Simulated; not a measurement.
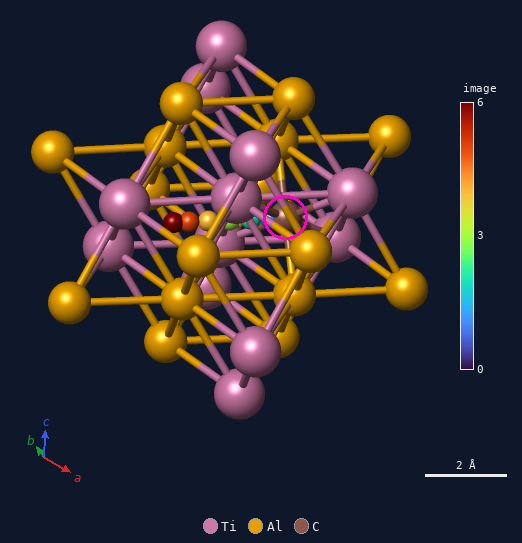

A search for the minimum-energy path of a defect cell of composition Ti$_{8}$Al$_{8}$C (17 atoms in the cell) by the nudged elastic band. Images are numbered from 0 (start) to 6 (end). The start is drawn whole; smaller spheres mark the moving atoms (C) in the later images, joined by lines and coloured by the number of the image. A ball-and-stick model of the atoms within 5.0 Å of the middle of the path, seen slightly off an axis. The moving atom is ringed, with any periodic copies. Bonds to atoms that aren't drawn are left out.

The calculation used an electronic-structure code, DFT PBE, scalar-relativistic, plane waves, PAW.

Input
```yaml
crystal:
  lattice:
    - [5.6432814777, 0.0, 4.0782742132]
    - [0.0, -5.6432814777, -4.0782742132]
    - [0.0, 5.6432814777, -4.0782742132]
  atoms:
    - { symbol: Ti, position: [0.2462134307, 0.4958008757, 0.2495764273] }
    - { symbol: Ti, position: [0.2464772622, 0.2501196584, 0.4962958131] }
    - { symbol: Ti, position: [0.258781262, 0.7500022189, 0.0088787699] }
    - { symbol: Ti, position: [0.2588680125, 0.0090323234, 0.7502815464] }
    - { symbol: Ti, position: [0.7538656871, 0.2500276117, 0.0035908709] }
    - { symbol: Ti, position: [0.7413148473, 0.4910307681, 0.749733369] }
    - { symbol: Ti, position: [0.7537175243, 0.0039201681, 0.2501839998] }
    - { symbol: Ti, position: [0.7411035496, 0.7500238628, 0.491326946] }
    - { symbol: Al, position: [0.4999626223, 0.7499504919, 0.750021288] }
    - { symbol: Al, position: [0.5001865852, 0.5001919494, 0.0001254007] }
    - { symbol: Al, position: [0.4997472228, -0.0003795457, 0.4998794651] }
    - { symbol: Al, position: [0.5001539906, 0.2499561967, 0.249978712] }
    - { symbol: Al, position: [4.80413e-05, 0.4970653742, 0.4970355439] }
    - { symbol: Al, position: [-2.4071e-05, 0.7499977811, 0.2500608046] }
    - { symbol: Al, position: [2.4071e-05, 0.2499376374, 0.7498028803] }
    - { symbol: Al, position: [-0.0001617899, 0.0026911562, 0.0029471343] }
    - { symbol: C, position: [0.0001164828, 0.7501391913, 0.7500706928] }
basis:
  ecutwfc: 420
  xc_grid: 2
kpoints:
  mp_grid: { grid: [4, 4, 4], shift: [0.5, 0.5, 0.5] }
hamiltonian:
  xc: pbe
scf:
  occupations: { method: gaussian, width: 0.1 }
output:
  forces: true
neb:
  images: 5
  f_tol: 0.05
  max_iterations: 70
  order_check: false
  final_atoms:
    - { symbol: Ti, position: [0.2411035496, 0.5000238628, 0.241326946] }
    - { symbol: Ti, position: [0.2413148473, 0.2410307681, 0.499733369] }
    - { symbol: Ti, position: [0.2537175243, 0.7539201681, 0.0001839998] }
    - { symbol: Ti, position: [0.2538656871, 2.76117e-05, 0.7535908709] }
    - { symbol: Ti, position: [0.7462134307, 0.2458008757, -0.0004235727] }
    - { symbol: Ti, position: [0.758781262, 0.5000022189, 0.7588787699] }
    - { symbol: Ti, position: [0.7464772622, 0.0001196584, 0.2462958131] }
    - { symbol: Ti, position: [0.7588680125, 0.7590323234, 0.5002815464] }
    - { symbol: Al, position: [0.4998382101, 0.7526911562, 0.7529471343] }
    - { symbol: Al, position: [0.499975929, 0.4999977811, 6.08046e-05] }
    - { symbol: Al, position: [0.500024071, -6.23626e-05, 0.4998028803] }
    - { symbol: Al, position: [0.5000480413, 0.2470653742, 0.2470355439] }
    - { symbol: Al, position: [-3.73777e-05, 0.4999504919, 0.500021288] }
    - { symbol: Al, position: [-0.0002527772, 0.7496204543, 0.2498794651] }
    - { symbol: Al, position: [0.0001865852, 0.2501919494, 0.7501254007] }
    - { symbol: Al, position: [0.0001539906, -4.38033e-05, -2.1288e-05] }
    - { symbol: C, position: [-0.4998835172, 0.5001391913, 0.5000706928] }
```

Launched with:
```bash
dft run input.yaml --threads 4 --pin off --max-ram 10240MiB --backend cpu --events-out ev --progress --plain --runs-dir out
```

### What moves, how far, and at what cost in energy?

The C atom travels furthest, 2.82 Å from end to end, along [−2 −1 −1], on a straight line. At the highest image its nearest neighbour (Ti) is 1.90 Å away, against 2.06 Å at the start, and the surrounding atoms stand up to 0.44 Å off the mean of their end positions. The two ends have the same energy, and the highest point, image 3, lies 3.80 eV above the start. The band converged in 6 iterations. The largest component of the band force went from 19 to 0.028 eV/Å. The climbing image converged on the top of the path. Its curvatures weren't checked.

Limits of the set-up: the periodic images lie only 7.0 Å apart, so the values are limited by the cell's size.

Cost: 5.9 min on 4 threads of Intel(R) Xeon(R) 6975P-C (Granite Rapids), on a shared host, peak memory 3.1 GiB.
